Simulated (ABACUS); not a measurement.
# AlNi (Pm-3m) in ABACUS: a series of runs

One crystal, AlNi, is run at these levels: PBE; tasks: single point.

Everything below comes from runs of ABACUS 3.10.1. Logs are shortened: lines on timing, memory, paths and dates and some standing lists are left out, and cuts for length are marked.

**1. Starting point**

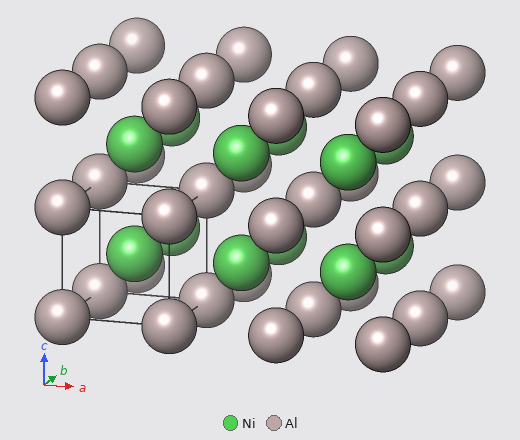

The structure, seen slightly off an axis (nickel green, aluminium light grey).

**2. Single point, PBE, collinear spin, ferromagnetic start (cell strained by -0.06 along c)**

Contents of INPUT:

```
INPUT_PARAMETERS
suffix              AlNi
calculation         scf
basis_type          pw
pseudo_dir          ./
symmetry            1
dft_functional      pbe
ecutwfc             98
pseudo_rcut         7
nspin               2
nbands              16
ks_solver           dav
smearing_method     fd
smearing_sigma      0.00367493
scf_thr             1e-08
scf_nmax            100
mixing_type         broyden
mixing_beta         0.4
cal_force           1
cal_stress          1
kpar                4
```

Contents of STRU:

```
ATOMIC_SPECIES
Ni 58.6934 Ni.upf
Al 26.9815 Al.upf

LATTICE_CONSTANT
1.8897261246

LATTICE_VECTORS
2.8810000000 0.0000000000 0.0000000000
0.0000000000 2.8810000000 0.0000000000
0.0000000000 0.0000000000 2.7081400000

ATOMIC_POSITIONS
Direct

Ni
0.0
1
0.5000000000 0.5000000000 0.5000000000 1 1 1 mag 1

Al
0.0
1
0.0000000000 0.0000000000 0.0000000000 1 1 1 mag 0
```

Contents of KPT:

```
K_POINTS
0
Gamma
6 6 6 0 0 0
```

Potentials or basis: PseudoDojo NC SR 0.4.1 PBE standard, plane waves.

Started as:

```console
> OMP_NUM_THREADS=1 mpirun -np 4 abacus > log
```

running log:

```text
ABACUS v3.10.1

               Atomic-orbital Based Ab-initio Computation at UStc

 ------------------------------------------------------------------------------------

 READING GENERAL INFORMATION
                           global_out_dir = OUT.AlNi/
                           global_in_card = INPUT
                               pseudo_dir = ./
                              orbital_dir =
                                    DSIZE = 4
                                    GSIZE = 1

 READING UNITCELL INFORMATION
                                    ntype = 2
                  lattice constant (Bohr) = 1.88973
              lattice constant (Angstrom) = 1

 READING ATOM TYPE 1
                               atom label = Ni
                      L=0, number of zeta = 1
                      L=1, number of zeta = 1
                      L=2, number of zeta = 1
             number of atom for this type = 1
               magnetization of element 1 = 1

 READING ATOM TYPE 2
                               atom label = Al
                      L=0, number of zeta = 1
                      L=1, number of zeta = 1
                      L=2, number of zeta = 1
             number of atom for this type = 1
               magnetization of element 2 = 0

                        TOTAL ATOM NUMBER = 2
DIRECT COORDINATES
    atom                   x                   y                   z     mag                  vx                  vy                  vz
taud_Ni1            0.5000000000        0.5000000000        0.5000000000  1.0000        0.0000000000        0.0000000000        0.0000000000
taud_Al1            0.0000000000        0.0000000000        0.0000000000  0.0000        0.0000000000        0.0000000000        0.0000000000

                          Volume (Bohr^3) = 151.689
                             Volume (A^3) = 22.478

 Lattice vectors: (Cartesian coordinate: in unit of a_0)
               +2.881                  +0                  +0
                   +0              +2.881                  +0
                   +0                  +0            +2.70814
 Reciprocal vectors: (Cartesian coordinate: in unit of 2 pi/a_0)
            +0.347102                  -0                  +0
                   -0           +0.347102                  -0
                   +0                  -0           +0.369257
 The esolver type has been set to : ksdft_pw

                PAO radial cut off (Bohr) = 7

 Read in pseudopotential file is Ni.upf
                     pseudopotential type = NC
          exchange-correlation functional = PBE
                 nonlocal core correction = 1
                        valence electrons = 18
                                     lmax = 2
                           number of zeta = 4
                     number of projectors = 6
                           L of projector = 0
[... 5 lines left out ...]
                PAO radial cut off (Bohr) = 7

 Read in pseudopotential file is Al.upf
[... 197 lines left out ...]
WARNING: norm of atomic wavefunction # 4 of atomic type Ni is 0.997662, renormalized

 number of pseudo atomic orbitals for Al is 2
WARNING: norm of atomic wavefunction # 1 of atomic type Al is 0.999207, renormalized
WARNING: norm of atomic wavefunction # 2 of atomic type Al is 0.984433, renormalized

 -------------------------------------------
 SELF-CONSISTENT
 -------------------------------------------
                                 init_chg = atomic

 PW ALGORITHM --------------- ION=   1  ELEC=   1--------------------------------
 Notice: Threshold on eigenvalues was too large.
 hsover_error=0.21 > DRHO=0.146394
 Origin diag ethr = 0.01
 New diag ethr = 0.000697116
          total magnetism (Bohr mag/cell) = 0.178281
       absolute magnetism (Bohr mag/cell) = 0.233971
                        nelec for spin up = 10.5891
                      nelec for spin down = 10.4109

 Density error is 0.144771085048
                          Error Threshold = 0.000697116163672
----------------------------------------------------------
     Energy           Rydberg                 eV
----------------------------------------------------------
 E_KohnSham     -340.2666560532      -4629.5653617296
 E_Harris       -333.7817887727      -4541.3342159411
 E_Fermi        1.0873145799         14.7936738048
----------------------------------------------------------
[... 151 lines left out ...]
 Density error is 1.44901119774e-10
                          Error Threshold = 6.82510808828e-11
----------------------------------------------------------
     Energy           Rydberg                 eV
----------------------------------------------------------
 E_KohnSham     -340.3054179872      -4630.0927448974
 E_KS(sigma->0) -340.3052368358      -4630.0902802070
 E_Harris       -340.3052272455      -4630.0901497242
 E_band         -23.0598077402       -313.7447800510
 E_one_elec     -227.4278260938      -3094.3143186294
 E_Hartree      125.6250863432       1709.2169860095
 E_xc           -45.2647308187       -615.8582575709
 E_Ewald        -193.2375851151      -2629.1322253258
 E_entropy(-TS) -0.0003623027        -0.0049293808
 E_descf        0.0000000000         0.0000000000
 E_exx          0.0000000000         0.0000000000
 E_Fermi        1.1253421231         15.3110650740
----------------------------------------------------------

 charge density convergence is achieved
 final etot is -4630.0927449 eV
 EFERMI = 15.311065074 eV

 STATE ENERGY(eV) AND OCCUPATIONS    NSPIN == 2
SPIN UP :
 1/10 kpoint (Cartesian) = 0.0000 0.0000 0.0000 (2489 pws)
       1       -88.2482     0.00462963
       2       -48.6292     0.00462963
       3       -48.6292     0.00462963
       4       -48.6216     0.00462963
       5        3.63824     0.00462963
       6        11.6891     0.00462963
[... 8 lines left out ...]
      15        23.6654    1.26089e-75
      16        30.2819        0.00000
[... 76 lines left out ...]
       3       -48.6336      0.0370370
       4       -48.6199      0.0370370
       5        6.10340      0.0370370
       6        10.6716      0.0370370
[... 8 lines left out ...]
      15        27.4861        0.00000
      16        30.6111        0.00000

[... levels at 14 further k points ...]

------------------------------------------------------------------------------------------
 TOTAL-FORCE (eV/Angstrom)
------------------------------------------------------------------------------------------
                       Ni1         0.0000000000         0.0000000000         0.0000000000
                       Al1         0.0000000000         0.0000000000         0.0000000000
------------------------------------------------------------------------------------------

----------------------------------------------------------------
 TOTAL-STRESS (KBAR)
----------------------------------------------------------------
       126.1537804221         0.0000000000        -0.0000000000
         0.0000000000       126.1537804221        -0.0000000000
        -0.0000000000         0.0000000000       176.2086338050
----------------------------------------------------------------
 TOTAL-PRESSURE: 142.838732 KBAR

 --------------------------------------------
 !FINAL_ETOT_IS -4630.0927448973725404 eV
 --------------------------------------------
```

stdout:

```text
ABACUS v3.10.1

               Atomic-orbital Based Ab-initio Computation at UStc

%%%%%%%%%%%%%%%%%%%%%%%%%%%%%%%%%%%%%%%%%%%%%%%%%%%%%%%%%%%%%%%%%%%%%%%%%%%%%%%%%%%%%%%%%%%%%%%%%%%%%%%%%
 Warning: the number of valence electrons in pseudopotential > 10 for Ni: [Ar] 3d8 4s2
[... 37 lines left out ...]
 TOTAL-STRESS (KBAR)
----------------------------------------------------------------
       126.1537804221         0.0000000000        -0.0000000000
         0.0000000000       126.1537804221        -0.0000000000
        -0.0000000000         0.0000000000       176.2086338050
----------------------------------------------------------------
 TOTAL-PRESSURE: 142.838732 KBAR
```

Wall time 32 s (4 MPI ranks of Intel Xeon Platinum 8175M at 2.50GHz (Skylake/Cascade Lake), shared host); peak memory 0.4 GiB.

What came out:

```yaml
Free_energy: -4630.0927 eV
Pressure: 14.3 GPa
Band_gap_on_the_k_mesh: none (metal or under the smearing width)
Net_moment: 0.00 μB per cell
Absolute_moment: 0.00 μB per cell
```

Stress tensor (GPa, compression positive):
```
12.62  0.00  0.00
 0.00 12.62  0.00
 0.00  0.00 17.62
```

Levels at points of the mesh, in eV from the Fermi level:
Spin up:
```
           k point  band 8  band 9  band 10  band 11
(0.00, 0.00, 0.00)   -1.85   -1.65    -1.65     4.94
(0.50, 0.00, 0.00)   -2.62   -2.24    -1.57    -0.89
(0.50, 0.50, 0.00)   -3.42   -2.12    -2.12    -1.24
(0.00, 0.00, 0.50)   -2.62   -2.62    -1.71    -0.41
(0.50, 0.00, 0.50)   -2.81   -2.45    -2.37    -1.12
(0.50, 0.50, 0.50)   -1.19   -1.04     1.85     1.85
```
Spin down:
```csv
k point,band 9,band 10,band 11
"(0.00, 0.00, 0.00)",-1.65,-1.65,4.94
"(0.50, 0.00, 0.00)",-2.24,-1.57,-0.89
"(0.50, 0.50, 0.00)",-2.12,-2.12,-1.24
"(0.00, 0.00, 0.50)",-2.62,-1.71,-0.41
"(0.50, 0.00, 0.50)",-2.45,-2.37,-1.12
"(0.50, 0.50, 0.50)",-1.04,1.85,1.85
```

Caveat: the k mesh is coarse (spacing up to 0.39 Å⁻¹), so the values aren't converged.

**3. Single point, PBE, collinear spin, ferromagnetic start (cell strained by -0.03 along c)**

INPUT is that of step 2.

STRU, as its differences from that of step 2:

```diff
@@ -10,3 +10,3 @@
 0.0000000000 2.8810000000 0.0000000000
-0.0000000000 0.0000000000 2.7081400000
+0.0000000000 0.0000000000 2.7945700000
```

KPT is that of step 2.

Potentials or basis: PseudoDojo NC SR 0.4.1 PBE standard, plane waves.

Started as:

```console
> OMP_NUM_THREADS=1 mpirun -np 4 abacus > log
```

Wall time 29 s (4 MPI ranks of Intel Xeon Platinum 8175M at 2.50GHz (Skylake/Cascade Lake), shared host); peak memory 0.4 GiB.

It converged, with:

| Property | Result |
| --- | --- |
| Free energy | -4630.1473 eV |
| Pressure | 7.7 GPa |
| Band gap on the k mesh | none (metal or under the smearing width) |
| Net moment | 0.00 μB per cell |
| Absolute moment | 0.00 μB per cell |

Stress tensor (GPa, compression positive):
```
7.78 0.00 0.00
0.00 7.78 0.00
0.00 0.00 7.58
```

Levels at points of the mesh, in eV from the Fermi level:
Spin up:
```tsv
k point	band 9	band 10	band 11
(0.00, 0.00, 0.00)	-1.65	-1.65	5.18
(0.50, 0.00, 0.00)	-2.29	-1.56	-0.80
(0.50, 0.50, 0.00)	-2.15	-2.15	-1.15
(0.00, 0.00, 0.50)	-2.47	-1.61	-0.59
(0.50, 0.00, 0.50)	-2.30	-2.25	-1.11
(0.50, 0.50, 0.50)	-1.07	1.88	1.88
```
Spin down:
```csv
k point,band 8,band 9,band 10,band 11
"(0.00, 0.00, 0.00)",-1.72,-1.65,-1.65,5.18
"(0.50, 0.00, 0.00)",-2.46,-2.29,-1.56,-0.80
"(0.50, 0.50, 0.00)",-3.19,-2.15,-2.15,-1.15
"(0.00, 0.00, 0.50)",-2.47,-2.47,-1.61,-0.59
"(0.50, 0.00, 0.50)",-2.91,-2.30,-2.25,-1.11
"(0.50, 0.50, 0.50)",-1.11,-1.07,1.88,1.88
```

Caveat: the k mesh is coarse (spacing up to 0.37 Å⁻¹), so the values aren't converged.

**4. Single point, PBE, collinear spin, ferromagnetic start**

INPUT is that of step 3.

STRU, as its differences from that of step 3:

```diff
@@ -10,3 +10,3 @@
 0.0000000000 2.8810000000 0.0000000000
-0.0000000000 0.0000000000 2.7945700000
+0.0000000000 0.0000000000 2.8810000000
```

KPT is that of step 3.

Potentials or basis: PseudoDojo NC SR 0.4.1 PBE standard, plane waves.

Started as:

```console
> OMP_NUM_THREADS=1 mpirun -np 4 abacus > log
```

running log:

```text
ABACUS v3.10.1

               Atomic-orbital Based Ab-initio Computation at UStc

 ------------------------------------------------------------------------------------

 READING GENERAL INFORMATION
                           global_out_dir = OUT.AlNi/
                           global_in_card = INPUT
                               pseudo_dir = ./
                              orbital_dir =
                                    DSIZE = 4
                                    GSIZE = 1

 READING UNITCELL INFORMATION
                                    ntype = 2
                  lattice constant (Bohr) = 1.88973
              lattice constant (Angstrom) = 1

 READING ATOM TYPE 1
                               atom label = Ni
                      L=0, number of zeta = 1
                      L=1, number of zeta = 1
                      L=2, number of zeta = 1
             number of atom for this type = 1
               magnetization of element 1 = 1

 READING ATOM TYPE 2
                               atom label = Al
                      L=0, number of zeta = 1
                      L=1, number of zeta = 1
                      L=2, number of zeta = 1
             number of atom for this type = 1
               magnetization of element 2 = 0

                        TOTAL ATOM NUMBER = 2
DIRECT COORDINATES
    atom                   x                   y                   z     mag                  vx                  vy                  vz
taud_Ni1            0.5000000000        0.5000000000        0.5000000000  1.0000        0.0000000000        0.0000000000        0.0000000000
[... 405 lines left out ...]
 EFERMI = 14.204077804 eV

 STATE ENERGY(eV) AND OCCUPATIONS    NSPIN == 2
SPIN UP :
 1/5 kpoint (Cartesian) = 0.0000 0.0000 0.0000 (2601 pws)
       1       -89.2180     0.00462963
       2       -49.5949     0.00462963
       3       -49.5949     0.00462963
       4       -49.5949     0.00462963
       5        3.00195     0.00462963
       6        10.9136     0.00462963
[... 8 lines left out ...]
      15        22.2757    3.60191e-73
      16        27.8669        0.00000
[... 58 lines left out ...]
       3       -49.6000      0.0555556
       4       -49.5940      0.0555556
       5        4.01180      0.0555556
       6        10.9406      0.0555556
[... 8 lines left out ...]
      15        26.9411        0.00000
      16        28.2888        0.00000

SPIN DOWN :
 1/5 kpoint (Cartesian) = 0.0000 0.0000 0.0000 (2601 pws)
       1       -89.2180     0.00462963
       2       -49.5949     0.00462963
       3       -49.5949     0.00462963
       4       -49.5949     0.00462963
       5        3.00206     0.00462963
       6        10.9137     0.00462963
[... 8 lines left out ...]
      15        22.2758    3.59172e-73
      16        27.8669        0.00000

[... levels at 4 further k points ...]

------------------------------------------------------------------------------------------
 TOTAL-FORCE (eV/Angstrom)
------------------------------------------------------------------------------------------
                       Ni1         0.0000000000         0.0000000000         0.0000000000
                       Al1         0.0000000000         0.0000000000         0.0000000000
------------------------------------------------------------------------------------------

----------------------------------------------------------------
 TOTAL-STRESS (KBAR)
----------------------------------------------------------------
        22.1729114138         0.0000000000        -0.0000000000
         0.0000000000        22.1729114138         0.0000000000
        -0.0000000000        -0.0000000000        22.1729114138
----------------------------------------------------------------
 TOTAL-PRESSURE: 22.172911 KBAR

 --------------------------------------------
 !FINAL_ETOT_IS -4630.1674875007529408 eV
 --------------------------------------------
```

stdout:

```text
ABACUS v3.10.1

               Atomic-orbital Based Ab-initio Computation at UStc

%%%%%%%%%%%%%%%%%%%%%%%%%%%%%%%%%%%%%%%%%%%%%%%%%%%%%%%%%%%%%%%%%%%%%%%%%%%%%%%%%%%%%%%%%%%%%%%%%%%%%%%%%
 Warning: the number of valence electrons in pseudopotential > 10 for Ni: [Ar] 3d8 4s2
[... 36 lines left out ...]
 TOTAL-STRESS (KBAR)
----------------------------------------------------------------
        22.1729114138         0.0000000000        -0.0000000000
         0.0000000000        22.1729114138         0.0000000000
        -0.0000000000        -0.0000000000        22.1729114138
----------------------------------------------------------------
 TOTAL-PRESSURE: 22.172911 KBAR
```

Run time: 16 s. Hardware: 4 MPI ranks of Intel Xeon Platinum 8175M at 2.50GHz (Skylake/Cascade Lake), shared host; peak memory 0.36 GiB.

Results:

```yaml
Free_energy: -4630.1675 eV
Pressure: 2.2 GPa
Band_gap_on_the_k_mesh: none (metal or under the smearing width)
Net_moment: 0.00 μB per cell
Absolute_moment: 0.00 μB per cell
```

Levels at points of the mesh, in eV from the Fermi level:
Spin up:
```
           k point  band 9  band 10  band 11
(0.00, 0.00, 0.00)   -1.60    -1.60     5.44
(0.50, 0.00, 0.00)   -2.30    -1.51    -0.70
(0.50, 0.50, 0.00)   -2.13    -2.13    -1.07
(0.50, 0.50, 0.50)   -1.04     1.94     1.94
```
Spin down:
| k point | band 9 | band 10 | band 11 |
| --- | --- | --- | --- |
| (0.00, 0.00, 0.00) | -1.60 | -1.60 | 5.44 |
| (0.50, 0.00, 0.00) | -2.30 | -1.51 | -0.70 |
| (0.50, 0.50, 0.00) | -2.13 | -2.13 | -1.07 |
| (0.50, 0.50, 0.50) | -1.04 | 1.94 | 1.94 |

Caveat: the k mesh is coarse (spacing up to 0.36 Å⁻¹), so the values aren't converged.

(Part 1 of 2 ends here.)
